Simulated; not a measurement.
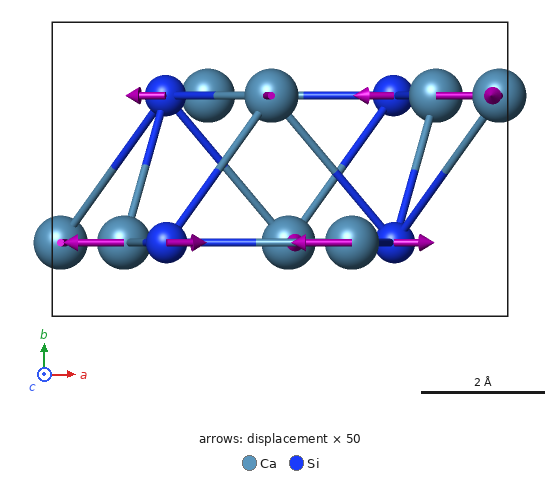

A relaxation of crystalline Ca2Si (built on the database structure type). The starting structure is drawn; purple arrows show the displacements (the part carried along by the change of the cell is left out), 50 times their true length.

The picture is a ball-and-stick view of the cell of the calculation, seen along the c axis.

These are results of DFT, r2SCAN+rVV10, plane waves, PAW, not measurements. Set-up: plane-wave cutoff 500 eV; k-point mesh 4 × 6 × 4; occupations fermi dirac; smearing width 0.03 eV; no spin polarisation; cell and atoms relaxed; force threshold 0.01 eV/Å; at most 120 steps.

> Atoms of which element are displaced furthest, and by how much?

Calcium: up to 0.021 Å, against 0.013 Å for silicon.

> Describe the change and its energy.

The largest moves relative to the cell, 0.021 Å, are those of Ca atoms. Largest moves by element: Ca 0.021 Å, Si 0.013 Å. The drawn cell changes as follows: a 7.435 → 7.567 Å (+1.8 %), b 4.796 → 4.807 Å (+0.2 %), c 8.939 → 8.983 Å (+0.5 %); the volume changes by +2.5 %. Among the contacts that change: Ca–Si 3.203 → 3.236 Å, Ca–Ca 3.497 → 3.522 Å, Ca–Si 3.516 → 3.541 Å, Ca–Si 2.956 → 2.978 Å. The space group stays Pnma (No. 62). After 3 accepted moves (4 points after the start) the energy has fallen by 27.0 meV per cell of the calculation. Largest force component: 0.016 eV/Å at the start, 0.008 eV/Å at the end. The pressure goes from 0.97 to 0.02 GPa. At 1 point the geometry stayed and the basis and grid were re-selected for the new cell (energy shift of 0.8 meV per cell of the calculation at most each time).

The r2SCAN+rVV10 relaxation behind this (12 atoms in its input) took 1.8 min on 4 threads of Arm Neoverse V2, with a peak memory of 2 GiB. Command: `dft run input.yaml --threads 4 --pin off --max-ram 4608MiB --backend cpu --events-out ev --progress --plain --runs-dir out`. The host was shared, so the time is rough. The program was a development build.
